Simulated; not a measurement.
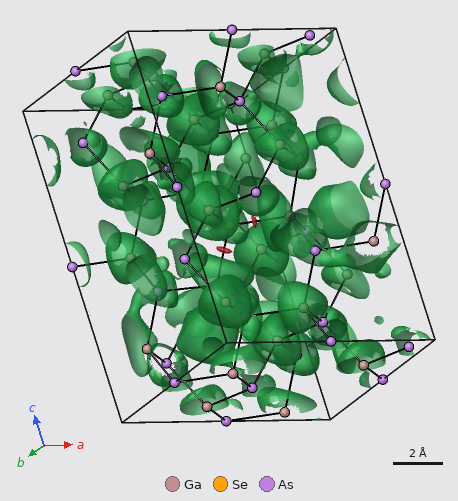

Se on an arsenic site in GaAs (48-site supercell, charge +1 at the neutral defect's positions). Change of density from the neutral defect, for each electron removed, positive where density is lost: green surfaces at +0.0015 and red ones at −0.0015 1/Å³, in the supercell (defect at the centre) seen at an oblique angle (the regions close to the nuclei are left out). Cores are masked to 0.8 Å (Ga), 0.8 Å (Se) and 0.8 Å (As).

Host space group P6_3mc; k mesh 2×2×2, Gaussian smearing of 0.05 eV; spin-polarised; the charge is compensated by a uniform background, with no correction for the cell's size. The host cell comes from a database of computed structures, not from a measurement. The defect started at one place with small seeded moments; other sites and spin states weren't tried.

The calculation used DFT PBE, scalar-relativistic, plane waves, PAW.

The plotted fields are those of the smooth pseudo-waves, so they aren't physical inside the PAW spheres.

Q: Where does the charge come from or go?

A: The map is the change of the whole density, so it holds the host's screening as well as the carrier: under 10 % of it stands above the even share that like atoms far from the site hold, and about 10 % lies on the five atoms within 2.6 Å of the site, out of 48.
Shares are sums over atomic cells sized by the Bader volumes.
Neither charge state keeps a moment in this calculation; in the one with an odd electron count both spins share partly filled bands, which isn't shown to be the ground state.
The neutral cell has no gap at its Fermi level: its highest electrons sit in a partly filled band, so moments needn't be whole; PBE's narrow gaps, its spreading of carriers and the small cell can add to this.

Run times: 4.1 min (charged defect), 26 s (perfect supercell) and 4.2 min (neutral defect), on 8 threads of Arm Neoverse V2, with other jobs on the host.
